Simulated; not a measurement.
# TiS: elastic constants, part 2 of 2

This session takes TiS and sets out to relax to small forces and stress and get the elastic tensor.

DFT PBE, scalar-relativistic, plane waves, PAW. The steps go on from the part before.

**3. Elastic constants, atoms relaxed**

The input, input.yaml:

```yaml
crystal:
  lattice:
    - [3.2723159424, 0.0, 0.0]
    - [-1.6361579712, 2.8339087353, 0.0]
    - [0.0, 0.0, 3.2165051135]
  atoms:
    - { symbol: Ti, position: [0.6666666667, 0.3333333333, 0.0] }
    - { symbol: S, position: [0.0, 0.0, 0.5] }
basis:
  ecutwfc: 420
kpoints:
  mp_grid: { grid: [15, 15, 14] }
hamiltonian:
  xc: pbe
scf:
  occupations: { method: fermi_dirac, width: 0.15 }
output:
  forces: true
  stress: true
  eigenvalues: true
elastic:
  mode: relaxed_ion
  amplitude: 0.005
```

On the command line:

```bash
$ dft run input.yaml --threads 1 --pin off --max-ram 2560MiB --backend cpu --events-out ev --progress --plain --runs-dir out
```

What it wrote:

```text
Warning: RAYON_NUM_THREADS=1 ignored (pool sized by the plan → 1); use --threads N
band count auto-derived: 14 (N_el = 18.0; filled up to band 9; 13 by the electrons, moments and atoms)
Engine: dft, aarch64-unknown-linux-gnu
Pseudopotentials: kind: paw
Pseudopotential: Ti, paw, valence charge 12, recommended cutoff 420 eV (normal), Ti.paw
Pseudopotential: S, paw, valence charge 6, recommended cutoff 420 eV (normal), S.paw
Functional definition: PBE
  parameter kappa = 0.804
  parameter beta = 0.06672455060314922
  exchange = pbe_x(kappa = kappa, mu = beta*pi^2/3)
  correlation = pbe_c(beta = beta)
Crystal: 2 atoms, lattice volume = 29.828 Å³
Basis set: ecut = 420 eV, 611 PW (Γ), exchange–correlation on 48×48×48 points (8 copies of the dense FFT grid, shifted against one another)
Bands: 14, of which v1, the nominal top of the filled ones, is band 9 counted from 1 (8 counted from 0)
Symmetry: 12 space group operations
Space group: P-6m2 (ITA 187), of the structure as read, at distance tolerance 3.1e-5 Å
k-points: 216 of 3150 (time reversal used)
Non-local potential: Ti, projectors of the file, l = 0: 3, l = 1: 2, l = 2: 3, l = 3: 1
Non-local potential: S, projectors of the file, l = 0: 2, l = 1: 2, l = 2: 2
PAW form: soft (Blöchl's): semilocal exchange-correlation on the pseudo side does not see the compensation charge
PAW one-centre angular grid: Ti, 590 points (default); XC on 64 Gauss nodes
PAW one-centre angular grid: S, 110 points (default); XC on 64 Gauss nodes
Initial density: superposition of atomic densities (neutral atoms: chi_scale 0, normalization atom), corrected by the library's trained network
Initial wavefunctions: pseudopotential atomic-orbital guess
Functional: x = pbe(κ = 0.804, μ = 0.2195149727645171), c = pbe(β = 0.06672455060314922)
SCF iter   1: F=—  HF=-3404.730430 eV  |F-HF|=—  |Δ(HF+E_count)|=         —  Δρ=5.55e-3  dr2=7.12e-3  ethr=1.77e-3  ⟨swp⟩=5.1  Hψ=15950  notcnv=0
preconditioner: auto → none  [metal: Δε(μ)=0.061 eV  Ē_g=8.868 eV  σ=0.150 eV  W_gap=0.10  n_scr=8 (ndim 8)  ℏωp=21.5 eV  f_vac=0.000  D(μ)=0.63/eV (n_scr^D=0)  sad-step TF]
SCF iter   2: F=—  HF=-3404.729239 eV  |F-HF|=—  |Δ(HF+E_count)|=   1.19e-3  Δρ=3.42e-3  dr2=2.94e-3  ethr=3.96e-5  ⟨swp⟩=1.1  Hψ=4778  notcnv=0
SCF iter   3: F=—  HF=-3404.729457 eV  |F-HF|=—  |Δ(HF+E_count)|=   2.18e-4  Δρ=6.04e-4  dr2=9.38e-5  ethr=1.63e-5  ⟨swp⟩=3.0  Hψ=5384  notcnv=0
SCF iter   4: F=—  HF=-3404.729429 eV  |F-HF|=—  |Δ(HF+E_count)|=   2.80e-5  Δρ=1.28e-4  dr2=4.92e-6  ethr=5.21e-7  ⟨swp⟩=3.0  Hψ=5192  notcnv=0
SCF iter   5: F=—  HF=-3404.729430 eV  |F-HF|=—  |Δ(HF+E_count)|=   1.01e-6  Δρ=1.95e-5  dr2=4.35e-8  ethr=2.73e-8  ⟨swp⟩=2.7  Hψ=4051  notcnv=0
SCF iter   6: F=—  HF=-3404.729431 eV  |F-HF|=—  |Δ(HF+E_count)|=   9.79e-7  Δρ=2.02e-6  dr2=6.01e-10  ethr=2.42e-10  ⟨swp⟩=2.2  Hψ=4293  notcnv=0
SCF iter   7: F=—  HF=-3404.729431 eV  |F-HF|=—  |Δ(HF+E_count)|=  5.41e-10  Δρ=3.06e-7  dr2=1.63e-11  ethr=3.34e-12  ⟨swp⟩=2.2  Hψ=4498  notcnv=0
SCF iter   8: F=—  HF=-3404.729431 eV  |F-HF|=—  |Δ(HF+E_count)|=    0.00e0  Δρ=3.59e-8  dr2=3.61e-13  ethr=9.05e-14 (applied; sched 1.00e-12)  ⟨swp⟩=2.1  Hψ=4760  notcnv=0
SCF iter   9: F=-3404.729431 eV  HF=-3404.729431 eV  |F-HF|=4.55e-13  |Δ(HF+E_count)|=  9.09e-13  Δρ=6.18e-9  dr2=7.62e-15  ethr=1.00e-12  ⟨swp⟩=4.0  Hψ=8973  notcnv=0
the search or the solves at the SCF's close seem to have found levels that the self-consistency loop had missed (the run counts 1). By its estimate they hold under 1e-12 electrons; where the run keeps them, the occupations were computed again with them
SCF 1 converged in 9 iterations: F = -3404.729431 eV  dr2 = 7.62e-15
Crystal: 2 atoms, lattice volume = 29.530 Å³
Basis set: ecut = 420 eV, 599 PW (Γ), exchange–correlation on 48×48×48 points (8 copies of the dense FFT grid, shifted against one another)
Symmetry: 4 space group operations
k-points: 512 of 3150 (time reversal used)
Initial density: handed on by an earlier stage of this run
Initial wavefunctions: pseudopotential atomic-orbital guess (no wavefunctions were taken with the density)
iter 1 solved again at ethr=4.34e-4 eV; its pass at ethr=3.10e-3 eV (dr2=7.82e-2 eV) is discarded
SCF iter   1: F=—  HF=-3404.753482 eV  |F-HF|=—  |Δ(HF+E_count)|=         —  Δρ=1.96e-2  dr2=7.88e-2  ethr=4.34e-4  ⟨swp⟩=1.0  Hψ=48708  notcnv=0
preconditioner: auto → none  [metal: Δε(μ)=0.035 eV  Ē_g=9.006 eV  σ=0.150 eV  W_gap=0.06  n_scr=8 (ndim 8)  ℏωp=21.6 eV  f_vac=0.000  D(μ)=0.55/eV (n_scr^D=0)]
SCF iter   2: F=—  HF=-3404.728107 eV  |F-HF|=—  |Δ(HF+E_count)|=   2.54e-2  Δρ=5.02e-3  dr2=4.25e-3  ethr=4.34e-4  ⟨swp⟩=3.0  Hψ=14191  notcnv=0
SCF iter   3: F=—  HF=-3404.727113 eV  |F-HF|=—  |Δ(HF+E_count)|=   9.94e-4  Δρ=9.74e-4  dr2=1.16e-4  ethr=2.36e-5  ⟨swp⟩=2.4  Hψ=9668  notcnv=0
SCF iter   4: F=—  HF=-3404.727128 eV  |F-HF|=—  |Δ(HF+E_count)|=   1.50e-5  Δρ=1.61e-4  dr2=3.75e-6  ethr=6.44e-7  ⟨swp⟩=2.6  Hψ=9895  notcnv=0
SCF iter   5: F=—  HF=-3404.727133 eV  |F-HF|=—  |Δ(HF+E_count)|=   5.57e-6  Δρ=3.57e-5  dr2=3.25e-7  ethr=2.08e-8  ⟨swp⟩=2.2  Hψ=10008  notcnv=0
SCF iter   6: F=—  HF=-3404.727133 eV  |F-HF|=—  |Δ(HF+E_count)|=   3.36e-7  Δρ=6.33e-6  dr2=8.02e-9  ethr=1.81e-9  ⟨swp⟩=2.4  Hψ=10770  notcnv=0
SCF iter   7: F=—  HF=-3404.727133 eV  |F-HF|=—  |Δ(HF+E_count)|=   1.30e-9  Δρ=5.91e-7  dr2=3.83e-11  ethr=4.45e-11  ⟨swp⟩=2.8  Hψ=11583  notcnv=0
SCF iter   8: F=—  HF=-3404.727133 eV  |F-HF|=—  |Δ(HF+E_count)|=  2.46e-11  Δρ=1.14e-7  dr2=1.81e-12  ethr=2.13e-13 (applied; sched 1.00e-12)  ⟨swp⟩=2.6  Hψ=12119  notcnv=0
SCF iter   9: F=—  HF=-3404.727133 eV  |F-HF|=—  |Δ(HF+E_count)|=  9.09e-13  Δρ=2.39e-8  dr2=1.39e-13  ethr=1.00e-12  ⟨swp⟩=4.2  Hψ=22835  notcnv=0
SCF iter  10: F=-3404.727133 eV  HF=-3404.727133 eV  |F-HF|=9.09e-13  |Δ(HF+E_count)|=  4.55e-13  Δρ=2.87e-9  dr2=1.27e-15  ethr=1.00e-12  ⟨swp⟩=4.0  Hψ=20788  notcnv=0
SCF 2 converged in 10 iterations: F = -3404.727133 eV  dr2 = 1.27e-15
relax step   1: F+E_penalty+E_count = -3404.72713313 eV  Δ(F+E_penalty+E_count) = +0.000e0 eV  max|allowed force component| = 4.578e-2 eV/Å  Δτ_max = 0.0000 Å  (10 SCF iters, accepted)
[... from here on, the SCF cycles and remarks between the steps are left out ...]
relax step   2: F+E_penalty+E_count = -3404.72723035 eV  Δ(F+E_penalty+E_count) = -9.722e-5 eV  max|allowed force component| = 1.442e-2 eV/Å  Δτ_max = 0.0016 Å  (7 SCF iters, accepted)
relax step   3: F+E_penalty+E_count = -3404.72724102 eV  Δ(F+E_penalty+E_count) = -1.067e-5 eV  max|allowed force component| = 4.191e-5 eV/Å  Δτ_max = 0.0007 Å  (6 SCF iters, accepted)
relax step   1: F+E_penalty+E_count = -3404.72886206 eV  Δ(F+E_penalty+E_count) = +0.000e0 eV  max|allowed force component| = 2.247e-2 eV/Å  Δτ_max = 0.0000 Å  (9 SCF iters, accepted)
relax step   2: F+E_penalty+E_count = -3404.72888827 eV  Δ(F+E_penalty+E_count) = -2.622e-5 eV  max|allowed force component| = 2.617e-4 eV/Å  Δτ_max = 0.0012 Å  (7 SCF iters, accepted)
relax step   3: F+E_penalty+E_count = -3404.72888828 eV  Δ(F+E_penalty+E_count) = -3.551e-9 eV  max|allowed force component| = 3.681e-7 eV/Å  Δτ_max = 0.0000 Å  (8 SCF iters, accepted)
relax step   1: F+E_penalty+E_count = -3404.72888229 eV  Δ(F+E_penalty+E_count) = +0.000e0 eV  max|allowed force component| = 2.163e-2 eV/Å  Δτ_max = 0.0000 Å  (9 SCF iters, accepted)
relax step   2: F+E_penalty+E_count = -3404.72890704 eV  Δ(F+E_penalty+E_count) = -2.475e-5 eV  max|allowed force component| = 4.432e-4 eV/Å  Δτ_max = 0.0011 Å  (7 SCF iters, accepted)
relax step   3: F+E_penalty+E_count = -3404.72890705 eV  Δ(F+E_penalty+E_count) = -1.042e-8 eV  max|allowed force component| = 6.418e-7 eV/Å  Δτ_max = 0.0000 Å  (9 SCF iters, accepted)
relax step   1: F+E_penalty+E_count = -3404.72725287 eV  Δ(F+E_penalty+E_count) = +0.000e0 eV  max|allowed force component| = 4.244e-2 eV/Å  Δτ_max = 0.0000 Å  (10 SCF iters, accepted)
relax step   2: F+E_penalty+E_count = -3404.72734903 eV  Δ(F+E_penalty+E_count) = -9.616e-5 eV  max|allowed force component| = 3.463e-4 eV/Å  Δτ_max = 0.0022 Å  (7 SCF iters, accepted)
relax step   3: F+E_penalty+E_count = -3404.72734903 eV  Δ(F+E_penalty+E_count) = -6.427e-9 eV  max|allowed force component| = 1.003e-6 eV/Å  Δτ_max = 0.0000 Å  (9 SCF iters, accepted)
relax step   1: F+E_penalty+E_count = -3404.72816172 eV  Δ(F+E_penalty+E_count) = +0.000e0 eV  max|allowed force component| = 2.189e-3 eV/Å  Δτ_max = 0.0000 Å  (9 SCF iters, accepted)
relax step   2: F+E_penalty+E_count = -3404.72816195 eV  Δ(F+E_penalty+E_count) = -2.269e-7 eV  max|allowed force component| = 6.845e-4 eV/Å  Δτ_max = 0.0001 Å  (10 SCF iters, accepted)
relax step   3: F+E_penalty+E_count = -3404.72816197 eV  Δ(F+E_penalty+E_count) = -2.477e-8 eV  max|allowed force component| = 3.433e-5 eV/Å  Δτ_max = 0.0000 Å  (9 SCF iters, accepted)
relax step   1: F+E_penalty+E_count = -3404.72911408 eV  Δ(F+E_penalty+E_count) = +0.000e0 eV  max|allowed force component| = 5.473e-4 eV/Å  Δτ_max = 0.0000 Å  (9 SCF iters, accepted)
relax step   2: F+E_penalty+E_count = -3404.72911410 eV  Δ(F+E_penalty+E_count) = -1.570e-8 eV  max|allowed force component| = 1.355e-5 eV/Å  Δτ_max = 0.0000 Å  (9 SCF iters, accepted)
relax step   1: F+E_penalty+E_count = -3404.72911408 eV  Δ(F+E_penalty+E_count) = +0.000e0 eV  max|allowed force component| = 5.473e-4 eV/Å  Δτ_max = 0.0000 Å  (9 SCF iters, accepted)
relax step   2: F+E_penalty+E_count = -3404.72911409 eV  Δ(F+E_penalty+E_count) = -1.417e-8 eV  max|allowed force component| = 1.709e-4 eV/Å  Δτ_max = 0.0000 Å  (9 SCF iters, accepted)
relax step   3: F+E_penalty+E_count = -3404.72911410 eV  Δ(F+E_penalty+E_count) = -1.535e-9 eV  max|allowed force component| = 5.746e-6 eV/Å  Δτ_max = 0.0000 Å  (8 SCF iters, accepted)
relax step   1: F+E_penalty+E_count = -3404.72816172 eV  Δ(F+E_penalty+E_count) = +0.000e0 eV  max|allowed force component| = 2.189e-3 eV/Å  Δτ_max = 0.0000 Å  (9 SCF iters, accepted)
relax step   2: F+E_penalty+E_count = -3404.72816195 eV  Δ(F+E_penalty+E_count) = -2.269e-7 eV  max|allowed force component| = 6.845e-4 eV/Å  Δτ_max = 0.0001 Å  (10 SCF iters, accepted)
relax step   3: F+E_penalty+E_count = -3404.72816197 eV  Δ(F+E_penalty+E_count) = -2.477e-8 eV  max|allowed force component| = 3.433e-5 eV/Å  Δτ_max = 0.0000 Å  (9 SCF iters, accepted)
iter 1 solved again at ethr=1.00e-12 eV; its pass at ethr=3.10e-3 eV (dr2=4.57e-11 eV) is discarded
SCF iter   1: F=—  HF=-3404.728159 eV  |F-HF|=—  |Δ(HF+E_count)|=         —  Δρ=7.52e-7  dr2=4.63e-11  ethr=1.00e-12  ⟨swp⟩=2.4  Hψ=69060  notcnv=0
SCF iter   2: F=—  HF=-3404.728162 eV  |F-HF|=—  |Δ(HF+E_count)|=   2.77e-6  Δρ=3.74e-7  dr2=1.19e-11  ethr=2.57e-13 (applied; sched 1.00e-12)  ⟨swp⟩=3.2  Hψ=24143  notcnv=0
SCF iter   3: F=—  HF=-3404.728162 eV  |F-HF|=—  |Δ(HF+E_count)|=  1.82e-12  Δρ=2.50e-7  dr2=5.20e-12  ethr=6.59e-14 (applied; sched 1.00e-12)  ⟨swp⟩=1.0  Hψ=11872  notcnv=0
SCF iter   4: F=—  HF=-3404.728162 eV  |F-HF|=—  |Δ(HF+E_count)|=  2.73e-12  Δρ=1.64e-7  dr2=2.22e-12  ethr=2.89e-14 (applied; sched 1.00e-12)  ⟨swp⟩=1.0  Hψ=11872  notcnv=0
SCF iter   5: F=—  HF=-3404.728162 eV  |F-HF|=—  |Δ(HF+E_count)|=  4.55e-13  Δρ=1.28e-7  dr2=1.35e-12  ethr=1.23e-14 (applied; sched 1.00e-12)  ⟨swp⟩=1.0  Hψ=11872  notcnv=0
SCF iter   6: F=—  HF=-3404.728162 eV  |F-HF|=—  |Δ(HF+E_count)|=  4.55e-13  Δρ=5.88e-8  dr2=2.79e-13  ethr=7.50e-15 (applied; sched 1.00e-12)  ⟨swp⟩=1.0  Hψ=11872  notcnv=0
iter 7 did not close the SCF: its close was put off for the readings that it lacked (scf_convergence_deferred on its scf_iter line)
SCF iter   7: F=-3404.728162 eV  HF=-3404.728162 eV  |F-HF|=9.09e-13  |Δ(HF+E_count)|=  9.09e-13  Δρ=2.25e-8  dr2=3.98e-14  ethr=1.55e-15 (applied; sched 1.00e-12)  ⟨swp⟩=1.0  Hψ=11872  notcnv=0
iter 8 did not close the SCF: its close was put off for the readings that it lacked (scf_convergence_deferred on its scf_iter line)
SCF iter   8: F=-3404.728162 eV  HF=-3404.728162 eV  |F-HF|=0.00e0  |Δ(HF+E_count)|=  9.09e-13  Δρ=7.00e-9  dr2=3.52e-15  ethr=5.56e-16 (applied; sched 1.00e-12)  ⟨swp⟩=1.0  Hψ=11872  notcnv=0
iter 9 did not close the SCF: its close was put off for the readings that it lacked (scf_convergence_deferred on its scf_iter line)
SCF iter   9: F=-3404.728162 eV  HF=-3404.728162 eV  |F-HF|=9.09e-13  |Δ(HF+E_count)|=  9.09e-13  Δρ=2.75e-9  dr2=4.97e-16  ethr=5.56e-16 (applied; sched 1.00e-12)  ⟨swp⟩=1.0  Hψ=11872  notcnv=0
iter 10 did not close the SCF: its close was put off for the readings that it lacked (scf_convergence_deferred on its scf_iter line)
SCF iter  10: F=-3404.728162 eV  HF=-3404.728162 eV  |F-HF|=0.00e0  |Δ(HF+E_count)|=  9.09e-13  Δρ=1.05e-10  dr2=1.97e-18  ethr=5.56e-16 (applied; sched 1.00e-12)  ⟨swp⟩=1.0  Hψ=11872  notcnv=0
SCF iter  11: F=-3404.728162 eV  HF=-3404.728162 eV  |F-HF|=0.00e0  |Δ(HF+E_count)|=  4.55e-13  Δρ=2.33e-11  dr2=8.81e-20  ethr=1.00e-12  ⟨swp⟩=1.0  Hψ=27136  notcnv=0
SCF 36 converged in 11 iterations: F = -3404.728162 eV  dr2 = 8.81e-20
SCF converged after 9 iterations
Free energy (F): -3404.729431 eV
Harris-Foulkes:  -3404.729431 eV  (|F-HF|=4.55e-13)
Internal energy: -3404.674230 eV  (E = F + TS)
E sigma→0 (E₀):  -3404.701831 eV
Entropy (-TS):   -0.055201 eV (-27.600 meV/atom)
Fermi energy:    13.566036 eV
--- Per-component energies (eV) ---
  E_band       = -131.305267
  E_kinetic    = 383.612285
  E_local      = -931.358316  (includes V_loc(G=0)·N_el)
  E_nonlocal   = 36.060616
  E_hartree    = 384.503186
  E_xc         = -196.884651
  E_vxc        = -212.631647  (∫ρ·V_xc dr)
  E_paw        = -1648.096122  (= ΣΔE_a)
  E_vpaw       = -175.994697  (= ΣTr[D̂ρ^β])
  E_aug_tail   = 0.000122  (compensation charges beyond the density's cutoff)
  E_ewald      = -1432.511350
  E_smearing   = -0.055201  (= −TS)
  E_closure    = 0.000000  (closes the sum)
  Σ components = -3404.729431   (vs F -3404.729431, Δ=0.00e0)
--- Forces (eV/Å), atoms counted from 1 ---
  atom   1  Ti    -0.00000000    -0.00000000     0.00000000
  atom   2  S      0.00000000     0.00000000     0.00000000
  max |Σ_I F_I| component: 1.85e-17 eV/Å
--- Stress (GPa, compression-positive) ---
        0.003979       0.000000       0.000000
        0.000000       0.003979       0.000000
        0.000000       0.000000       0.005946
  P = ⅓ Tr σ = 0.0046 GPa (0.046 kbar)
--- Band table (eV; the first three rows and the last of 216) ---
  k-point 0: bands = ["-43.6823", "-20.0016", "-19.8358", "-19.8358", "-2.2082", "10.3731", "10.3731", "10.8078", "11.4258", "14.8502", "14.8502", "16.1448", "16.1448", "17.3472"]
  k-point 1: bands = ["-43.6816", "-20.0111", "-19.8350", "-19.8350", "-2.1523", "10.1109", "10.4024", "10.4024", "12.0050", "14.6512", "14.6512", "16.2714", "16.2714", "17.4927"]
  k-point 2: bands = ["-43.6796", "-20.0375", "-19.8327", "-19.8327", "-1.9904", "9.1074", "10.4849", "10.4849", "12.7141", "14.2583", "14.2583", "16.4291", "16.4291", "17.8611"]
  k-point 215: bands = ["-43.6452", "-20.1292", "-19.9570", "-19.9375", "0.1173", "7.1364", "7.3746", "8.7698", "13.4008", "15.6090", "15.8810", "16.7763", "17.7046", "17.7176"]
--- Elastic constants: 3 strain directions × 4 members + reference (group order 12) ---
  dense FFT box of the reference and of every strained cell: 24×24×24
  strains applied: 11, 33, 23; error gains: componentwise 1.00 (the most a stress slope's error grows in a printed constant), spectral 1.41 (1 for all six strains in a standard setting)
  C = ∂σ_k/∂η_j (tension-positive GPa; Voigt order 11 22 33 23 13 12):
       229.423     72.494     86.381      0.000      0.000      0.000
        72.494    229.423     86.381      0.000      0.000      0.000
        86.393     86.393    319.969      0.000      0.000      0.000
         0.000      0.000      0.000    136.382      0.000      0.000
         0.000      0.000      0.000      0.000    136.382      0.000
         0.000      0.000      0.000      0.000      0.000     78.465
  reference stress σ⁰ (GPa):     -0.004     -0.004     -0.006     -0.000     -0.000     -0.000
  C* (energy form; C + prestress term) asymmetry max|C*_kj − C*_jk| = 1.012e-2 GPa — a small one proves nothing (zero by symmetry where the batch's group is 432, −43m or m−3m); a large one is finite-difference/SCF noise where every solve meets its electron count
  moduli (Voigt/Reuss/Hill, GPa): K = 141.04/136.97/139.01   G = 105.82/98.98/102.40   E = 246.63   ν = 0.204
  mechanically stable: yes (min eigenvalue of sym C = 78.46 GPa)
  harmonic check of the ions' relaxations: strain 23: 1 pair too noisy to judge
  the stresses are not corrected for the forces that the relaxations left standing (`elastic.f_tol`)
  strain η (Voigt 11):  stress-route row diagonal C_11 = 229.42 GPa, energy-path curvature d²(F+E_count+ΔE)/dδ²/Ω₀ = 229.42 GPa
    cells at ±δ against ±2δ: C11 229.47 and 229.61 GPa, apart by 0.06 % of the column's largest entry
         δ    σ_11 (GPa)             F (eV)   n_scf  n_hpsi   n_pw
    -1.000e-2      -2.3765       -3404.7272410      10  129327    599   relax 3 steps, max|allowed force component| 4.19e-5 eV/Å
    -5.000e-3      -1.1704       -3404.7288883      11  134207    607   relax 3 steps, max|allowed force component| 3.68e-7 eV/Å
     5.000e-3       1.1243       -3404.7289070      11  133948    611   relax 3 steps, max|allowed force component| 6.42e-7 eV/Å
     1.000e-2       2.2157       -3404.7273490      11  133677    611   relax 3 steps, max|allowed force component| 1.00e-6 eV/Å
  strain η (Voigt 33):  stress-route row diagonal C_33 = 319.97 GPa, energy-path curvature d²(F+E_count+ΔE)/dδ²/Ω₀ = 319.98 GPa
    cells at ±δ against ±2δ: C33 320.03 and 320.20 GPa, apart by 0.05 % of the column's largest entry
         δ    σ_33 (GPa)             F (eV)   n_scf  n_hpsi   n_pw
    -1.000e-2      -3.3037       -3404.7263825       8   53159    605   relax 0 steps, max|allowed force component| 2.31e-17 eV/Å
    -5.000e-3      -1.6300       -3404.7286745       4   45031    605   relax 0 steps, max|allowed force component| 1.85e-17 eV/Å
     5.000e-3       1.5703       -3404.7286991       5   55448    611   relax 0 steps, max|allowed force component| 4.63e-18 eV/Å
     1.000e-2       3.1003       -3404.7265210       6   46185    611   relax 0 steps, max|allowed force component| 9.25e-18 eV/Å
  strain η (Voigt 23):  stress-route row diagonal C_44 = 136.38 GPa, energy-path curvature d²(F+E_count+ΔE)/dδ²/Ω₀ = 136.38 GPa
    cells at ±δ against ±2δ: C44 136.37 and 136.33 GPa, apart by 0.03 % of the column's largest entry
         δ    σ_23 (GPa)             F (eV)   n_scf  n_hpsi   n_pw
    -1.000e-2      -1.3633       -3404.7281620      11  222036    607   relax 3 steps, max|allowed force component| 3.43e-5 eV/Å
    -5.000e-3      -0.6818       -3404.7291141      11  222009    607   relax 2 steps, max|allowed force component| 1.35e-5 eV/Å
     5.000e-3       0.6818       -3404.7291141      11  222121    607   relax 3 steps, max|allowed force component| 5.75e-6 eV/Å
     1.000e-2       1.3633       -3404.7281620      11  222055    607   relax 3 steps, max|allowed force component| 3.43e-5 eV/Å
```

It took 17 min on 1 thread of Arm Neoverse V1, shared host; peak memory 0.72 GiB.

What follows for a polycrystal (Hill averages; density 4.450 g/cm³):

| quantity | value |
| --- | --- |
| bulk modulus B | 139.0 GPa |
| shear modulus G | 102.4 GPa |
| B/G | 1.36 |
| universal anisotropy index | 0.37 |
| sound speeds v_l, v_t | 7869, 4797 m/s |
| Debye temperature Θ | 641 K |

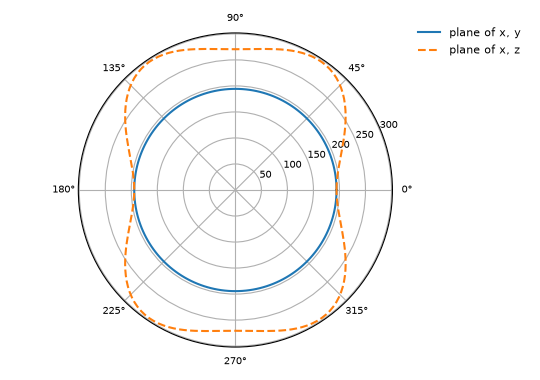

Young's modulus (GPa, as the radius) by direction in planes through the Cartesian axes; the angle runs from the first direction named to the second, and planes that repeat another are left out.

**4. Results**

This closing draws on all 2 parts.

```
                    quantity              value
 C11, C12, C44 (relaxed-ion)   229, 72, 136 GPa
 C33, C13, C66 (relaxed-ion)    320, 86, 78 GPa
B, G, E (Hill) (relaxed-ion)  139, 102, 247 GPa
 Poisson ratio (relaxed-ion)               0.20
           Debye temperature              641 K
```

In words: The tensor is positive definite (least eigenvalue 78 GPa), so the crystal resists every homogeneous strain. By Pugh's rule of thumb B/G = 1.36 (under 1.75) points to a brittle solid; Young's modulus ranges from about 194 to 297 GPa with direction.
